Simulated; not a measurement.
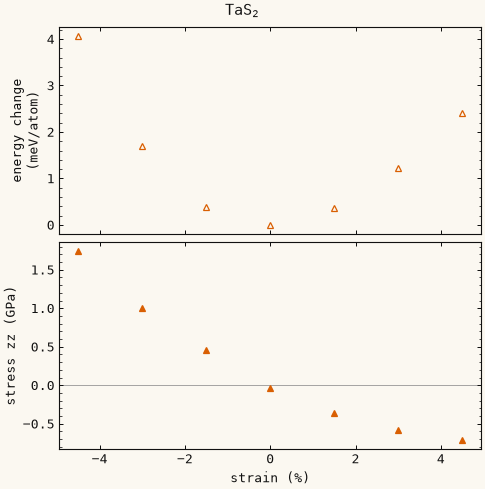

Caption: Energy change and stress zz against strain for TaS₂, space group P6_3/mmc (No. 194).

The energy rises on both sides of the starting structure, which is therefore the lowest of these points. The energy change is 4.06 meV/atom at strain −4.5 % and 2.40 meV/atom at 4.5 %; the lowest computed point is at strain 0.0 % (0.00 meV/atom), and no other minimum shows. The stress zz falls from 1.74 GPa at strain −4.5 % to −0.71 GPa at 4.5 %, and changes sign near −0.1 %. The solid is metallic at every point.

Computed with an electronic-structure code: energy, stress and cell of a relaxed crystal along a series of strains, atoms and what the cell freedom names relaxed within the symmetry; stress is positive in compression; plane waves with PAW datasets, Γ-centred k mesh; energies extrapolated to zero smearing. Level: PBEsol, no spin polarisation.

```tsv
setting	value
wave cutoff	420 eV
k mesh	12×12×4
occupations	Gaussian
smearing width	0.1 eV
strain kind	uniaxial along c
cell freedom	lengths a and b free, angles held
```

The given structure:
```xyz
6
Lattice="3.2935 0.0000 0.0000 -1.6467 2.8522 0.0000 0.0000 0.0000 12.0904" Properties=species:S:1:pos:R:3 pbc="T T T"
Ta    0.0000    0.0000    3.0226
Ta    0.0000    0.0000    9.0678
S     0.0000    1.9015    1.4632
S     1.6467    0.9507    7.5084
S     1.6467    0.9507   10.6272
S     0.0000    1.9015    4.5820
```

Input of one of the runs behind the figure:
```
crystal:
  lattice:
    - [3.2934505658, 0.0, 0.0]
    - [-1.6467252829, 2.8522118561, 0.0]
    - [0.0, 0.0, 12.0904091324]
  atoms:
    - { symbol: Ta, position: [0.0, 0.0, 0.25] }
    - { symbol: Ta, position: [0.0, 0.0, 0.75] }
    - { symbol: S, position: [0.3333333333, 0.6666666667, 0.1210229107] }
    - { symbol: S, position: [0.6666666667, 0.3333333333, 0.6210229107] }
    - { symbol: S, position: [0.6666666667, 0.3333333333, 0.8789770893] }
    - { symbol: S, position: [0.3333333333, 0.6666666667, 0.3789770893] }
basis:
  ecutwfc: 420
kpoints:
  mp_grid: { grid: [12, 12, 4] }
hamiltonian:
  xc: pbesol
scf:
  occupations: { method: gaussian, width: 0.1 }
output:
  forces: true
  stress: true
  eigenvalues: true
```

Command:
```bash
dft run input.yaml --threads 1 --pin off --max-ram 2560MiB --backend cpu --events-out ev --progress --plain --runs-dir out
```

Wall-clock times with 6 atoms in the input: PBEsol single point, 6.9 s on one thread of Intel Xeon 6975P-C (Granite Rapids); PBEsol cell relaxation (6 runs), 1.9 to 2.6 min each on one thread of Arm Neoverse V2. The times give a sense of scale, and aren't a controlled comparison. The hosts were shared with other jobs. The program was a development build.
